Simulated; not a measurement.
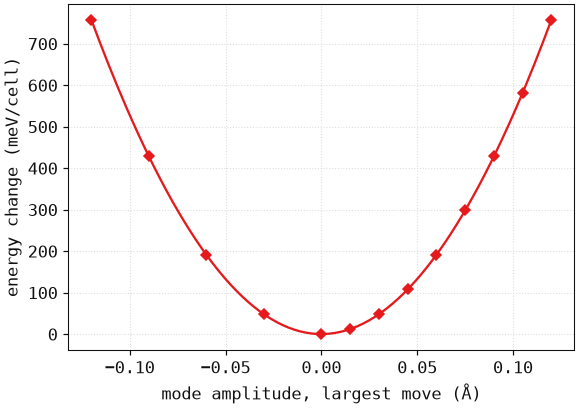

The picture above shows the energy change against mode amplitude for BN, space group F-43m (No. 216).

Starting cell:
```yaml
crystal:
  lattice:
    - [0.00000, -1.81300, -1.81300]
    - [0.00000, 1.81300, -1.81300]
    - [3.62600, 0.00000, 0.00000]
  atoms:
    - { symbol: B, position: [0.50000, 0.50000, 0.50000] }
    - { symbol: B, position: [0.00000, 0.00000, 0.00000] }
    - { symbol: N, position: [0.00000, 0.50000, 0.25000] }
    - { symbol: N, position: [0.50000, 0.00000, 0.75000] }
```

Displacement pattern for amplitude 1 (x, y, z for each atom, in the order of the cell):
| atom | x | y | z |
| --- | --- | --- | --- |
| B1 | −1.00 | 0.00 | 0.00 |
| B2 | 1.00 | 0.00 | 0.00 |
| N3 | 0.00 | 0.00 | 0.00 |
| N4 | 0.00 | 0.00 | 0.00 |

How it was computed, with an electronic-structure code: a normal mode of the cell frozen into a crystal at growing amplitude, by plane-wave density functional theory with PAW datasets, free energies less that of the undisturbed cell, pressure positive in compression; scalar-relativistic. Level: r2SCAN, no spin polarisation.

| setting | value |
| --- | --- |
| wave cutoff | 500 eV |
| k mesh | 10×10×6 |
| occupations | Gaussian |
| smearing width | 0.05 eV |
| k shift | (0, 0, 0) (mesh steps) |
| start | as given |

The points at mode amplitude −0.09, −0.03, 0.06 and 0.12 follow from computed ones by symmetry.

From this curve and the settings, what does the calculation give for the force along the mode, pressure and gap on the k mesh at the same points?

The force along the mode falls from 12.5 eV/Å at mode amplitude −0.120 Å to −12.5 eV/Å at 0.120 Å, and changes sign near 0.000 Å. The pressure goes from −0.109 GPa at mode amplitude −0.120 Å to −0.109 GPa at 0.120 Å, not monotonically, with a low of −5.157 GPa at 0.000 Å. The gap on the k mesh stays open and runs from 2.457 eV at mode amplitude −0.120 Å to 2.457 eV at 0.120 Å, with its largest value, 4.985 eV, at 0.000 Å.

| mode amplitude, largest move (Å) | force along the mode (eV/Å) | pressure (GPa) | gap on the k mesh (eV) |
| --- | --- | --- | --- |
| −0.120 | 12.5 | −0.109 | 2.457 |
| −0.090 | 9.4 | −2.302 | 3.157 |
| −0.060 | 6.3 | −3.883 | 3.820 |
| −0.030 | 3.2 | −4.838 | 4.433 |
| 0.000 | 0.0 | −5.157 | 4.985 |
| 0.015 | −1.6 | −5.077 | 4.717 |
| 0.030 | −3.2 | −4.838 | 4.433 |
| 0.045 | −4.8 | −4.439 | 4.134 |
| 0.060 | −6.3 | −3.883 | 3.820 |
| 0.075 | −7.9 | −3.170 | 3.494 |
| 0.090 | −9.4 | −2.302 | 3.157 |
| 0.105 | −11.0 | −1.281 | 2.811 |
| 0.120 | −12.5 | −0.109 | 2.457 |

Limits of the calculation: reference crystal is not relaxed.

Cost: 9 of the runs behind this (r2SCAN single point; inputs of 4 atoms) took 5.3 to 7.5 s of wall time each (median 5.5 s), on 2 threads of Intel Xeon at 2.5 GHz (Skylake/Cascade Lake). Launch command: `dft run input.yaml --threads 2 --pin off --max-ram 5120MiB --backend cpu --events-out ev --progress --plain --runs-dir out`. The hosts were shared with other jobs. The program was a development build.
